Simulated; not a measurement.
```
CELL_PARAMETERS angstrom
-6.33655 0.00000 -4.46314
6.33655 0.00000 -4.46314
0.00000 -6.33655 4.46314
ATOMIC_POSITIONS crystal
Al 0.00000 0.75000 0.25000
Al 0.23030 0.00240 0.75000
Al 0.26970 0.51970 0.27211
Al 0.74760 0.99760 0.22789
Al 0.97808 0.22808 0.75000
Al 0.52192 0.77192 0.75000
Al 0.50000 0.25000 0.25000
Al 0.75240 0.48030 0.75000
Ga 0.75000 0.75195 0.50195
Ga 0.99805 0.00000 0.99805
Ga 0.00455 0.50000 0.50455
Ga 0.50195 0.00000 0.50195
Ga 0.75000 0.24805 0.99805
Ga 0.25000 0.74545 0.99545
Ga 0.25000 0.25455 0.50455
Ga 0.49545 0.50000 0.99545
N 0.00134 0.75256 0.49792
N 0.25343 0.00464 0.00208
N 0.26754 0.51754 0.51296
N 0.74877 0.99877 0.46139
N 0.03738 0.28738 0.03861
N 0.50457 0.75457 0.98704
N 0.50256 0.25134 0.49792
N 0.75464 0.50343 0.00208
N 0.99744 0.99536 0.24879
N 0.23246 0.24543 0.75000
N 0.24657 0.74866 0.25121
N 0.74536 0.24744 0.24879
N 0.99543 0.48246 0.75000
N 0.46262 0.00123 0.75000
N 0.49866 0.49657 0.25121
N 0.75123 0.71262 0.75000
N 0.75000 0.00000 0.75000
```

All numbers below come from DFT PBE, scalar-relativistic, plane waves, PAW.

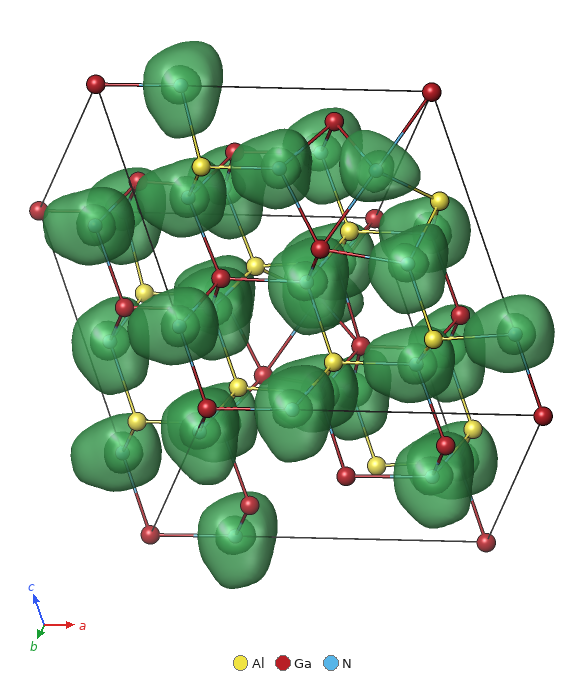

Al$_{8}$Ga$_{8}$N$_{17}$ (cell charge −1, with a compensating background) (cell with a defect). Isosurface of the electron localisation function at 0.7 (green), seen at an oblique angle. Core shells and regions of very low density are left out. Sticks mark near contacts.

In a PAW calculation such maps are meaningful between the atoms, not at the nuclei.

Q: Where are the electrons localised?

A: At this value the surface marks out 17 regions on N in which the atom's valence shell and bonds are merged, counted in one cell of 33 atoms. Regions shared between cells count once.

Values along the shortest contacts:
Al–N (1.80 Å): the ELF peaks at about 0.90 in the valence shell of N, 0.7 Å from its nucleus, and is about 0.90 at the midpoint. Ga–N (1.96 Å): the ELF peaks at about 0.85 in the valence shell of N, 0.7 Å from its nucleus, and is about 0.45 at the midpoint.

Cost: a run of the PBE relaxation behind this (33 atoms in its input) took 38 s (wall time) on 4 threads of Arm Neoverse V1, with a peak memory of 1 GiB. The command was `dft run input.yaml --threads 4 --pin off --max-ram 6144MiB --backend cpu --events-out ev --progress --plain --runs-dir out`. The host was shared, and the program was a development build.
